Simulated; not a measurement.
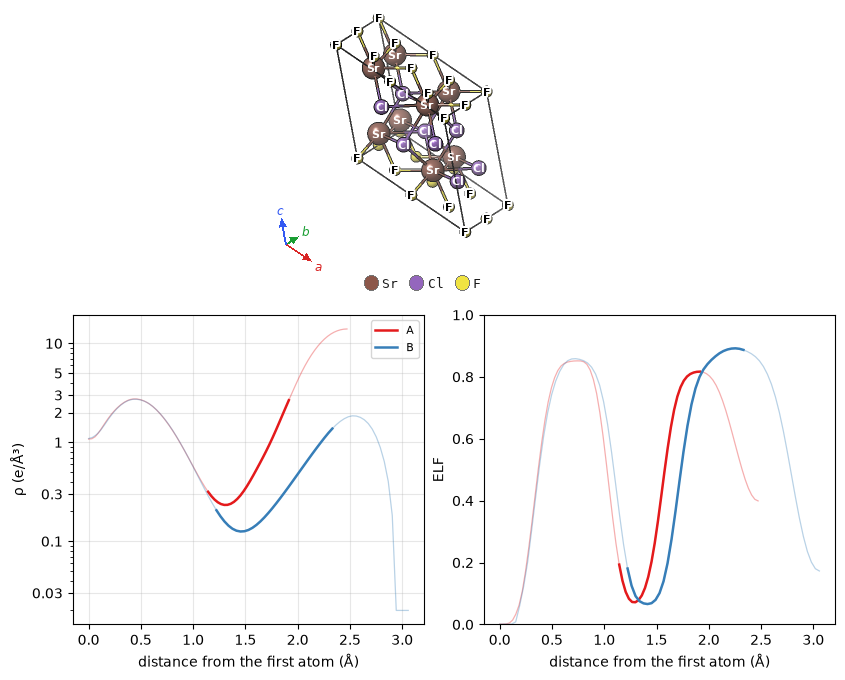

SrClF. Valence electron density and electron localisation function along straight lines between neighbouring atoms. Thin, pale parts lie inside the atomic spheres. The structure is drawn too.

Space group P4/nmm; a cell that goes back to a database of computed crystals (as listed there, or changed since), not necessarily the ambient phase.

The calculation used DFT PBEsol, scalar-relativistic, plane waves, PAW.

Core electrons are frozen (PAW), and the valence fields are smoothed inside the atomic spheres.

Question: Which curve belongs to which contact (Sr–Cl and Sr–F)? The first atom named is at distance zero.

Answer: Curve A: Sr–F (2.47 Å): ρ at the midpoint is about 0.25 e/Å³; the ELF is about 0.10 at the midpoint; an ionic contact with no shared pair. Curve B: Sr–Cl (3.06 Å): the density is about 0.13 e/Å³ at the midpoint; the ELF peaks at about 0.90 in the valence shell of Cl, 0.8 Å from its nucleus, and drops to about 0.05 between the two atoms: a largely ionic contact.
